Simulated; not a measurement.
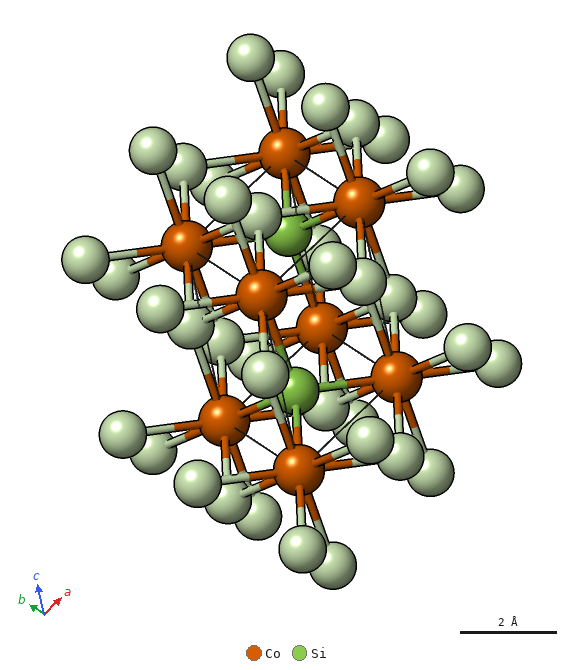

Ball-and-stick drawing of the structure, looking slightly off an axis. The parallelepiped is the simulation cell. Atoms just outside the outline that bond to atoms inside are added, in fainter colours.

Input for the calculation:
```yaml
crystal:
  lattice:
    - [0.0, 2.679921927, 2.679921927]
    - [2.679921927, 0.0, 2.679921927]
    - [2.679921927, 2.679921927, 0.0]
  atoms:
    - { symbol: Co, position: [0.0, 0.0, 0.0] }
    - { symbol: Si, position: [0.25, 0.25, 0.25] }
    - { symbol: Si, position: [0.75, 0.75, 0.75] }
basis:
  ecutwfc: 420
kpoints:
  mp_grid: { grid: [14, 14, 14] }
  band_path:
    path:
      - [[0.0, 0.0, 0.0], [0.5, 0.0, 0.5], [0.625, 0.25, 0.625]]
      - [[0.375, 0.375, 0.75], [0.0, 0.0, 0.0], [0.5, 0.5, 0.5], [0.5, 0.25, 0.75], [0.5, 0.0, 0.5]]
    npoints: 14
hamiltonian:
  xc: lda
scf:
  occupations: { method: gaussian, width: 0.1 }
  n_extra_bands: 7
output:
  forces: true
  stress: true
  eigenvalues: true
  populations: true
  dos: { projected: true, de: 0.02, nscf_kmesh: { grid: [21, 21, 21] } }
  bader: true
  write_density: true
  write_potential: true
  elf: true
  volumetric_format: npy
```
Run as:
```sh
dft run input.yaml --threads 1 --pin off --max-ram 2560MiB --backend cpu --events-out ev --progress --plain --runs-dir out
```

The calculation: unnamed code, DFT LDA, scalar-relativistic, plane waves, PAW, with plane waves up to 420 eV, 14×14×14 k-mesh, Gaussian smearing of 0.1 eV, no spin polarisation (a spin-restricted run, not always the ground state).

Q: How are the electrons shared out in a Bader analysis?

A: Co -1.06 e; Si +0.53 e.

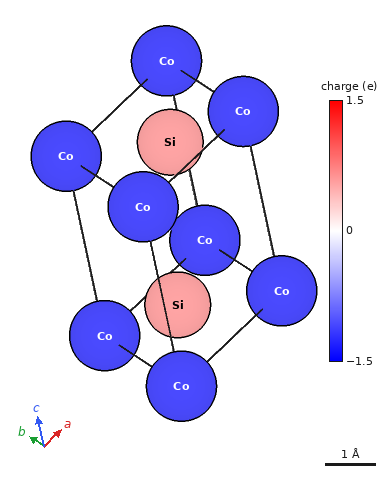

The atoms coloured by those charges.

Origin of the cell: a structure as deposited in the Crystallography Open Database. Earlier steps of the study may have refined or changed the cell and positions. It was the input of a calculation with the program.

At this level of theory the run's own cell isn't at rest (stretched, at -9 GPa), so its distances can differ from those at equilibrium, the more so the softer the solid.

Timing: the LDA single point behind this (3 atoms in its input) took 38 s of wall time on one thread of Arm Neoverse V2. The host was shared, and the program was a development build.
